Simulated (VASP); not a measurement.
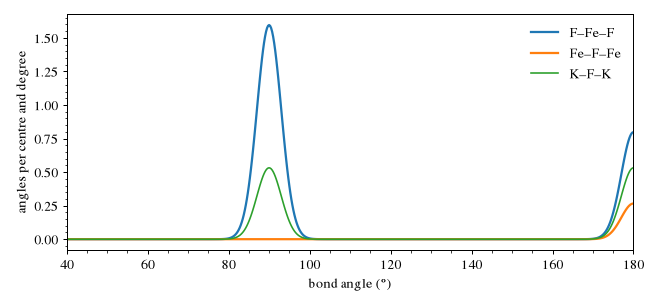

Bond-angle distributions computed from the structure of KFeF3; each angle is a Gaussian of σ = 3.0°. Bonds counted: F–Fe up to 2.31 Å, F–K up to 3.17 Å. It is based on an entry of the Crystallography Open Database, as set up for an electronic-structure calculation.

Give the groups of angles for each curve.

F–Fe–F: 90° (12 per centre); 180° (3 per centre)
Fe–F–Fe: 180° (1 per centre)
K–F–K: 90° (4 per centre); 180° (2 per centre)

What coordination geometry do the angles point to, counting the bonds named above alone?

Fe has 6 F neighbours in an octahedral arrangement.

The structure has space group Pm-3m (No. 221); other forms of this composition would give other results.

Timing: the PBE single point behind this (5 atoms in its input) took 2.8 min of wall time on one MPI rank of AMD EPYC 7571. The command was `mpirun -np 1 vasp_std > vasp.out`. The host was shared with other jobs.
